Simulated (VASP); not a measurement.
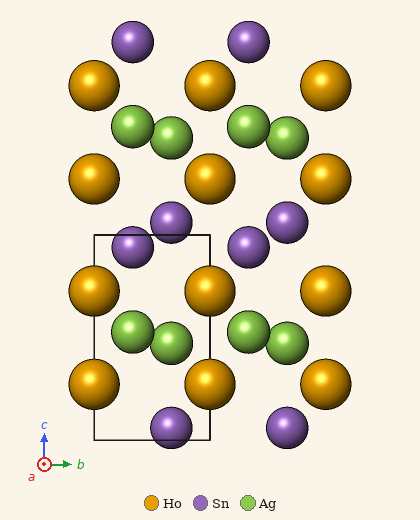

The picture looks along a close-packed row of the hexagonal mesh; c points upwards. Every atom sits on one of the three columns of the mesh; call them A, B, C in the order in which they first turn up. The sequence starts with the first layer at or above the cell's origin.

HoAgSn (space group P-3m1, No. 164). Coordinates: a cell listed in the Materials Project, as set up for an electronic-structure calculation.

> Give the sequence of layers in one repeat, with element and column.

Sn(A) – Ho(B) – Ag(A) – Ag(C) – Ho(B) – Sn(C) (six layers in 7.42 Å).

Time and hardware: the PBE single point behind this (6 atoms in its input) took 22 min of wall time on one MPI rank of Intel Xeon 6975P-C (Granite Rapids). The host was shared with other jobs, which can slow a run.
